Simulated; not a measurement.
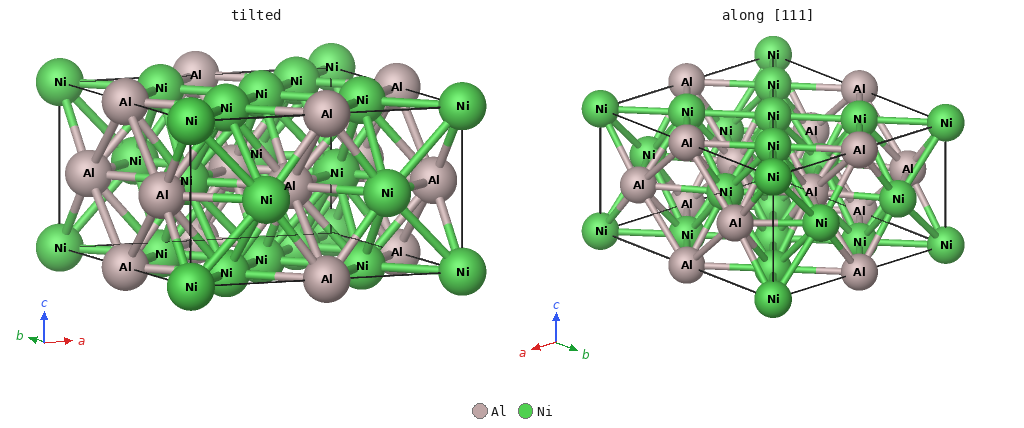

Ball-and-stick representation of a periodic structure, projected slightly off an axis and along [111]. The conventional unit cell is outlined; an atom on or near a face, edge or corner is repeated at each equivalent position.

Caption:

The formula is Al₃Ni₅. The lattice is base-centred orthorhombic and the space group Cmmm (No. 65). Content of the cell: 6 Al, 10 Ni (Z = 2). The coordination, counted out to bonding distance, is Al 12 and Ni 12.

Origin of the cell: a structure listed in the Materials Project. Atoms and cell were optimised with DFT PBE, scalar-relativistic, plane waves, PAW.

A run of the PBE cell relaxation behind this needed 2.4 min on 2 threads of Intel Xeon Platinum 8259CL (Skylake/Cascade Lake). Shared host; development build.
